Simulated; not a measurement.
System: substitution (removed Si, added Mn) in SiC.

The given structure:
```
CELL_PARAMETERS angstrom
3.09410 0.00000 0.00000
-1.54710 2.67960 0.00000
0.00000 0.00000 10.12930
ATOMIC_POSITIONS crystal
Si 0.66667 0.33333 0.93780
Si 0.33333 0.66667 0.43780
Si 0.00000 0.00000 0.68790
Si 0.00000 0.00000 0.18790
C 0.66667 0.33333 0.74980
C 0.33333 0.66667 0.24980
C 0.00000 0.00000 0.50040
C 0.00000 0.00000 0.00040
```

Computed with an electronic-structure code: charge states of a point defect in a periodic supercell, each relaxed, energies over the elements' standard states with the Fermi level at the host's valence band top, point-charge and potential alignment terms added, no band filling term, levels over that top; plane waves with PAW datasets; energies extrapolated to zero smearing. Level: PBE, allowed.

```tsv
setting	value
host atoms in supercell	32
wave cutoff	420 eV
k mesh	2×2×2
occupations	Gaussian
smearing width	0.01 eV
k shift	(0, 0, 0) (mesh steps)
start displacement	0 Å
defect kind	substitution
removed element	Si
added element	Mn
defect place	(0.6667, 0.3333, 0.9378) (fraction of the host cell vector)
host gap	2.224 eV
static dielectric xx yy zz	(10.34, 10.34, 11.03)
```

What does the calculation give for the formation energy of each charge state against the Fermi level?

The stable charge changes at 0.47 eV (+1/0) and 1.62 eV (0/−1) above the valence band top. The lowest state is +1 at the valence band top, 0 at mid-gap and −1 at the conduction band bottom, 2.22 eV higher. With the Fermi level at mid-gap the formation energy is 2.6 eV against the elements' standard states.

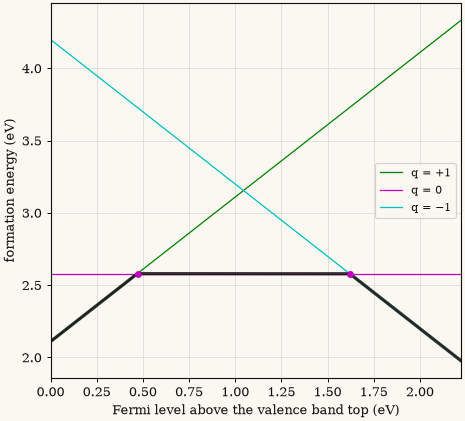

The thick line follows the lowest charge state; the axis spans the host's computed gap.

Limits of the calculation: a crossing between the sampled k points may be missed; charged cell in a neutralising background; coarse k mesh; narrow smearing for a metal; potential alignment in doubt; small supercell; symmetry that the supercell leaves at the site kept.

Wall-clock times with 32 atoms in the input: PBE single point, 1.5 s on 4 threads of Intel Xeon at 2.6 GHz (Ice Lake); PBE relaxation (3 runs), 19 to 23 s each on 4 threads of Intel Xeon 6975P-C (Granite Rapids). Launch command: `dft run input.yaml --threads 4 --pin off --max-ram 10240MiB --backend cpu --events-out ev --progress --plain --runs-dir out`. The times give a sense of scale, and aren't a controlled comparison. The machines were shared, so the times are rough. The program was a development build.
